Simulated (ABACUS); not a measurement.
## Energy of TiAl along an even scaling of the cell

System: TiAl (P4/mmm, 2 atoms in the cell).
Method: Kohn-Sham DFT of a periodic cell, PBE, PseudoDojo NC SR 0.4.1 PBE standard, no spin polarisation (ABACUS 3.10.1).

The 7 runs differ only in the geometry, by an even scaling of the cell at fixed fractional positions. The structure derives from an entry of the Crystallography Open Database.

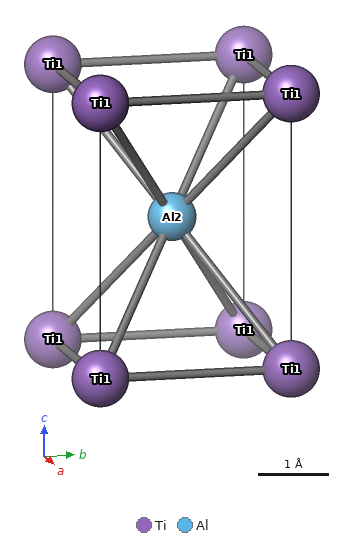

Figure 1. The structure of run 4 (ball-and-stick view of the cell of the calculation, seen slightly off an axis; atoms are numbered from 1 in the order of the input).

## The input of run 4
```
INPUT_PARAMETERS
suffix              TiAl
calculation         scf
basis_type          pw
pseudo_dir          ./
symmetry            1
dft_functional      pbe
ecutwfc             84
pseudo_rcut         10
nspin               1
nbands              12
ks_solver           dav
smearing_method     fd
smearing_sigma      0.00367493
scf_thr             1e-08
scf_nmax            100
mixing_type         broyden
mixing_beta         0.7
cal_force           1
cal_stress          1
kpar                4
```

## File STRU of run 4
```
ATOMIC_SPECIES
Ti 47.8670 Ti.upf
Al 26.9815 Al.upf

LATTICE_CONSTANT
1.8897261246

LATTICE_VECTORS
2.8373000000 0.0000000000 0.0000000000
0.0000000000 2.8373000000 0.0000000000
0.0000000000 0.0000000000 4.0591000000

ATOMIC_POSITIONS
Direct

Ti
0.0
1
0.0000000000 0.0000000000 0.0000000000 1 1 1

Al
0.0
1
0.5000000000 0.5000000000 0.5000000000 1 1 1
```

## File KPT of run 4
```
K_POINTS
0
Gamma
9 9 7 0 0 0
```

Command:
```bash
OMP_NUM_THREADS=1 mpirun -np 4 abacus > log
```

Run 3 differs from it as follows:
```diff
-2.8373000000 0.0000000000 0.0000000000
-0.0000000000 2.8373000000 0.0000000000
-0.0000000000 0.0000000000 4.0591000000
+2.8182571443 0.0000000000 0.0000000000
+0.0000000000 2.8182571443 0.0000000000
+0.0000000000 0.0000000000 4.0318568973
```

## Results, with one run withheld

| run | volume per atom (Å³) | free energy per atom, from the lowest run given (meV) | pressure (GPa) |
| --- | --- | --- | --- |
| 1 | 15.358 | 17.97 | 6.99 |
| 2 | 15.685 | 6.63 | 4.15 |
| 3 | 16.012 | ? | ? |
| 4 | 16.338 | 0.00 | −0.77 |
| 5 | 16.665 | 3.72 | −2.88 |
| 6 | 16.992 | 11.54 | −4.79 |
| 7 | 17.319 | 23.08 | −6.53 |

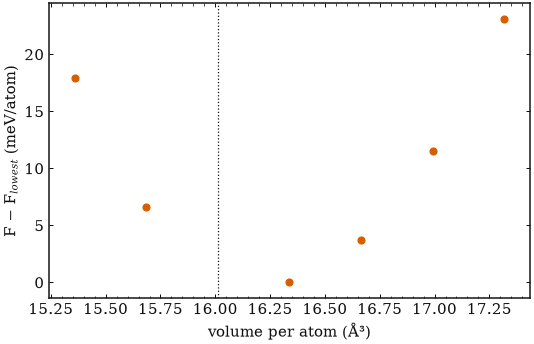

Figure 2. Free energy per atom of the runs given; the dotted line marks run 3.

Fit the runs given and predict run 3.

A cubic polynomial in V^(−2/3) (the Birch–Murnaghan form), fitted to the 6 runs given, misses them by under 0.01 meV per atom. With x = V^(−2/3) − 0.15512 Å⁻², it reads F = 0.16344 − 937.27 x + 5.3344e+05 x² − 1.2999e+05 x³ (meV per atom). At run 3 it gives 0.82 meV per atom, and the run itself gives 0.81. The slope of the fit gives a pressure −dF/dV of 1.58 GPa there, and the run prints 1.57 GPa. The fit has its minimum at 16.230 Å³ per atom, where V d²F/dV² gives 114 GPa. Cell shape and fractional positions are held, so this is the stiffness under even scaling; the relaxed bulk modulus wasn't computed.

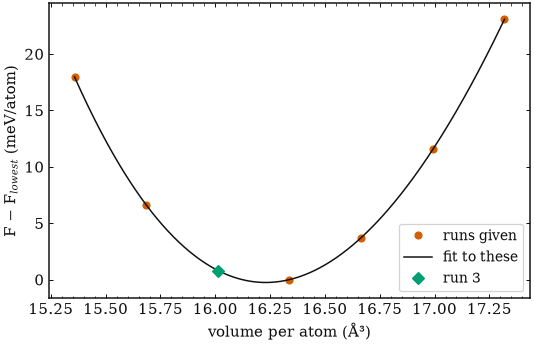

Figure 3. The fit and the withheld run.

## Some lines of the output (run 3)
```
[...]
                          Volume (Bohr^3) = 216.104
                             Volume (A^3) = 32.0233
 E_Fermi        0.8349732870         11.3603943804
 E_Fermi        0.8085710982         11.0011741730
 E_Fermi        0.8318154769         11.3174301701
 E_Fermi        0.8196915851         11.1524761600
 E_Fermi        0.8196592569         11.1520363116
 E_Fermi        0.8199985221         11.1566522524
 E_KS(sigma->0) -123.4049075463      -1679.0099037936
 E_Fermi        0.8199642847         11.1561864280
 final etot is -1679.0182752 eV
 EFERMI = 11.156186428 eV
 TOTAL-PRESSURE: 15.694152 KBAR
 !FINAL_ETOT_IS -1679.0182751669246954 eV
```

Timing: 7 timed runs behind this (PBE equation of state; inputs of 2 atoms) took 4.4 to 4.7 s of wall time each (median 4.6 s), on 4 MPI ranks of AMD EPYC 7B13 (Zen 3). The hosts were shared with other jobs.
